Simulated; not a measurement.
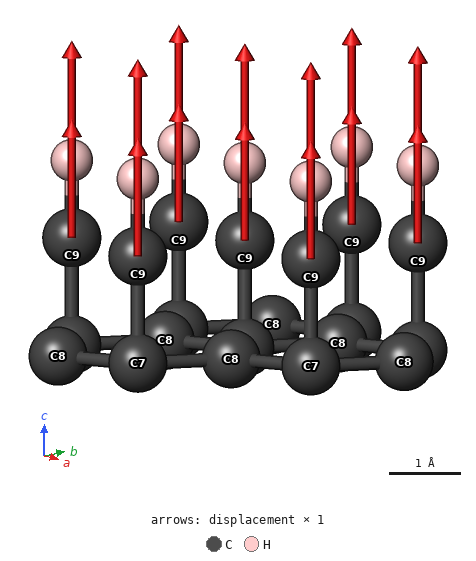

This is a constrained relaxation of a slab of composition HC9 (cut from the P6_3/mmc phase). The starting structure is drawn; red arrows show the displacements, at their true length.

Style: ball-and-stick. Shown: the atoms within 4.2 Å of the atom that moves most (axes of the 2 × 3 repeat of the cell, outlined in the plane, without the vacuum), slightly off an axis.

Case: CH put at a top C site. The slab is the (0 0 1) face of C with CH on it. 4 atoms are held fixed.

Method: DFT PBE+D3(BJ), scalar-relativistic, plane waves, PAW. Set-up: plane-wave cutoff 420 eV; k-point mesh 12 × 12 × 1; occupations gaussian; smearing width 0.1 eV; no spin polarisation; dipole correction; atoms relaxed in a fixed cell; force threshold 0.03 eV/Å; at most 70 steps.

Q: What happened in the run?

A: Over 12 geometry steps the energy falls by 1.973 eV per cell of the calculation. The largest force component goes from 4.1 to 0.0058 eV/Å. The H atom moves most: 1.70 Å along the normal (+c). Largest moves by element: H 1.70 Å, C 1.68 Å. The cell stays as it was. Some distances before and after: C–C 1.520 → 3.199 Å, C–C 2.082 → 3.503 Å, C–H 1.100 → 1.123 Å. Near contacts open, among them: C–C (1.52 → 3.20 Å). The run took 57 s on 2 threads of AMD EPYC 7R43 64-Core Processor (Zen 3), with other jobs on the host, peak memory 0.45 GiB.

Limits of the set-up: the periodic images lie only 2.5 Å apart, so the values are limited by the cell's size.
